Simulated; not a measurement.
# Ge2Pt: from the listed structure to its properties

This session takes Ge2Pt and sets out to relax cell and atoms and see how the gap depends on the functional.

Program: an electronic-structure code. Level of theory: DFT PBE, scalar-relativistic, plane waves, PAW. These are calculated values, not measurements.

## 1. Starting point

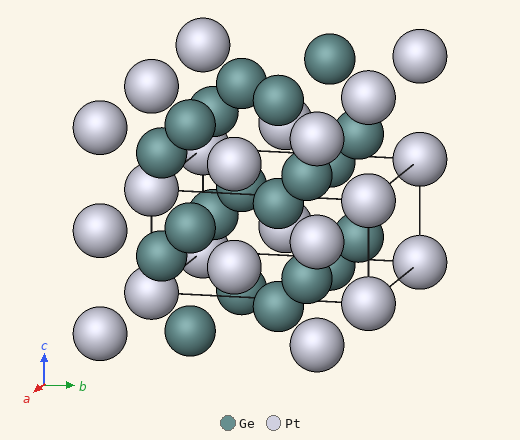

The starting structure, seen slightly off an axis (germanium teal, platinum light grey). 2×1×2 cells are drawn. Atoms on the faces are drawn again on the opposite ones.

Structure file:

```xyz
6
Lattice="5.7790 0.0000 0.0000 0.0000 6.1970 0.0000 0.0000 0.0000 2.9140" Properties=species:S:1:pos:R:3 pbc="T T T"
Ge    0.9824    3.8731    0.0000
Ge    4.7966    2.3239    0.0000
Ge    1.9071    0.7746    1.4570
Ge    3.8719    5.4224    1.4570
Pt    0.0000    0.0000    0.0000
Pt    2.8895    3.0985    1.4570
```

The structure comes from the Crystallography Open Database.

## 2. A first look at the start

The input, input.yaml:

```yaml
crystal:
  lattice:
    - [5.779, 0.0, 0.0]
    - [0.0, 6.197, 0.0]
    - [0.0, 0.0, 2.914]
  atoms:
    - { symbol: Ge, position: [0.17, 0.625, 0.0] }
    - { symbol: Ge, position: [0.83, 0.375, 0.0] }
    - { symbol: Ge, position: [0.33, 0.125, 0.5] }
    - { symbol: Ge, position: [0.67, 0.875, 0.5] }
    - { symbol: Pt, position: [0.0, 0.0, 0.0] }
    - { symbol: Pt, position: [0.5, 0.5, 0.5] }
basis:
  ecutwfc: 420
kpoints:
  mp_grid: { grid: [4, 4, 6] }
hamiltonian:
  xc: pbe
scf:
  occupations: { method: gaussian, width: 0.1 }
output:
  forces: true
  stress: true
  eigenvalues: true
```

The run is started by

```bash
> dft run input.yaml --threads 2 --pin off --max-ram 5120MiB --backend cpu --events-out ev --progress --plain --runs-dir out
```

Output, cut to the lines that bear on the results:

```text
Warning: RAYON_NUM_THREADS=2 ignored (pool sized by the plan → 2); use --threads N
[...]
Pseudopotentials: kind: paw
Pseudopotential: Ge, paw, valence charge 14, recommended cutoff 420 eV (normal), Ge.paw
Pseudopotential: Pt, paw, valence charge 18, recommended cutoff 420 eV (normal), Pt.paw
Functional definition: PBE
[...]
Crystal: 6 atoms, lattice volume = 104.358 Å³
Basis set: ecut = 420 eV, 2031 PW (Γ), exchange–correlation on 80×90×40 points (8 copies of the dense FFT grid, shifted against one another)
Bands: 56, of which v1, the nominal top of the filled ones, is band 46 counted from 1 (45 counted from 0)
Symmetry: 8 space group operations
Space group: Pnnm (ITA 58), of the structure as read, at distance tolerance 4.7e-5 Å
[...]
SCF converged after 6 iterations
Free energy (F): -42227.895878 eV
[...]
E sigma→0 (E₀):  -42227.890573 eV
Entropy (-TS):   -0.010609 eV (-1.768 meV/atom)
Fermi energy:    14.699088 eV
[...]
--- Forces (eV/Å), atoms counted from 1 ---
  atom   1  Ge    -0.36954372     0.09706021    -0.00000000
  atom   2  Ge     0.36954372    -0.09706021     0.00000000
  atom   3  Ge     0.36954372     0.09706021     0.00000000
  atom   4  Ge    -0.36954372    -0.09706021    -0.00000000
  atom   5  Pt     0.00000000    -0.00000000     0.00000000
  atom   6  Pt     0.00000000     0.00000000     0.00000000
[...]
--- Stress (GPa, compression-positive) ---
        7.098460       0.000000      -0.000000
        0.000000       4.612221       0.000000
       -0.000000       0.000000       7.203951
  P = ⅓ Tr σ = 6.3049 GPa (63.049 kbar)
--- Band table (eV; the first three rows and the last of 36) ---
[...]
```

Run time: 8.7 s. Hardware: 2 threads of Intel Xeon at 2.70GHz, shared host; peak memory 0.51 GiB.

From the probe: pressure 6.3 GPa, largest force 0.38 eV/Å, gap on this mesh none (metal). By this gap the next run takes a mesh of 6×6×12.

(Continued in part 2 of 3.)
